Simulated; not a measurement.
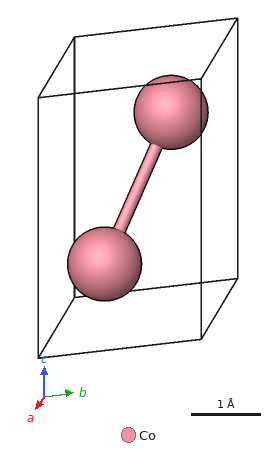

Solid Co (set up in P-3m1), before the relaxation. Style: ball-and-stick. Shown: the cell of the calculation, from a free direction.

Level of theory: DFT PBE, scalar-relativistic, plane waves, PAW.

Input
```yaml
crystal:
  lattice:
    - [2.4873648738, 0.0, 0.0]
    - [-1.2436824369, 2.1541211692, 0.0]
    - [0.0, 0.0, 4.0632895034]
  atoms:
    - { symbol: Co, position: [0.66666667, 0.33333333, 0.259861], spin: 1.84 }
    - { symbol: Co, position: [0.33333333, 0.66666667, 0.740139], spin: 1.84 }
basis:
  ecutwfc: 420
kpoints:
  mp_grid: { grid: [21, 21, 10] }
hamiltonian:
  xc: pbe
scf:
  occupations: { method: gaussian, width: 0.1 }
output:
  forces: true
  stress: true
  eigenvalues: true
  populations: true
magnetization:
  spin_polarized: true
relax:
  adjacent_minimum: "off"
  f_tol: 0.005
  max_steps: 80
  cell: { stress_tol: 0.05 }
```

Launched with:
```bash
dft run input.yaml --threads 1 --pin off --max-ram 2560MiB --backend cpu --events-out ev --progress --plain --runs-dir out
```

Predict the outcome.

The energy falls by 10.0 meV per atom in 4 accepted moves (5 points after the start). The largest force component goes from 0.5 to 0.00016 eV/Å. Pressure: 0.50 GPa at the start and 0.00 GPa at the end. At 1 point the geometry stayed and the basis and grid were re-selected for the new cell (energy shift of less than 0.05 meV per atom at most each time). The largest moves relative to the cell, 0.040 Å, are those of Co1 and Co2. Co1 goes along −c. Cell: a = b 2.487 → 2.494 Å (+0.3 %), c 4.063 → 4.033 Å (−0.7 %). Volume −0.2 %. Some distances before and after: Co1–Co2 2.554 → 2.478 Å, Co1–Co2 (another image) 2.423 → 2.478 Å, Co1–Co1 2.487 → 2.494 Å. The space group (tolerance 0.01 Å) goes from P-3m1 (No. 164) to P6_3/mmc (No. 194). Cost: 3.3 min on 1 thread of AMD EPYC 7R43 64-Core Processor (Zen 3), with other jobs on the host, peak memory 0.65 GiB.
